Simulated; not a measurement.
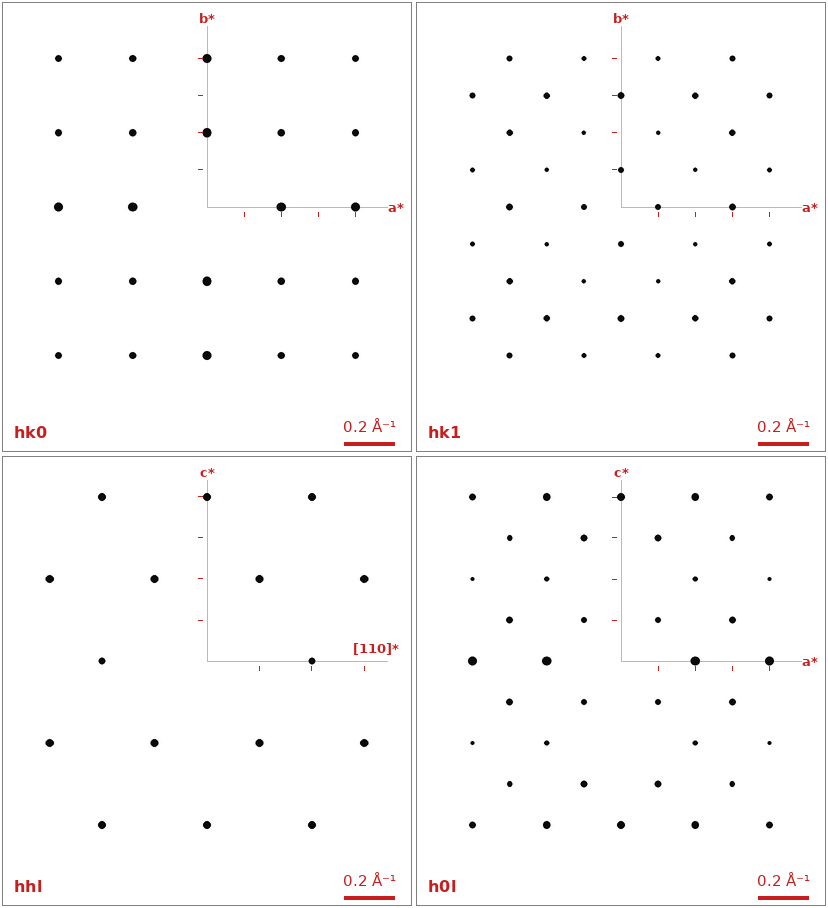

Simulated precession-type sections (X-rays; kinematic intensities, B = 0.5 Å²). The ticks mark integer indices of the conventional cell.

The compound is ZrSiO4. Structure: coordinates from a relaxation with DFT, PAW plane waves, pbe.

Question: What cell do the layers give?

Answer: a* = 0.150, b* = 0.150, c* = 0.166 Å⁻¹; the cell is tetragonal with a = 6.67 Å, c = 6.04 Å.

Question: List the systematic absences.

Answer: Reflections are present only under these conditions. hkl: h + k + l = 2n; hk0: h = 2n, k = 2n; h0l: h + l = 2n; hhl: 2h + l = 4n; h00: h = 2n; 00l: l = 4n. The lattice is body-centred (I).

Question: Which space groups fit?

Answer: The intensities have Laue symmetry 4/mmm (the hk0 layer shows 4mm, hk1 shows 4mm). With these conditions only I4_1/amd (No. 141) fits.

Timing: the run behind this (12 atoms in its input) took 48 s on 2 threads of Arm Neoverse V2, with a peak memory of 0.47 GiB. The host was shared, so the time is rough. The program was a development build.
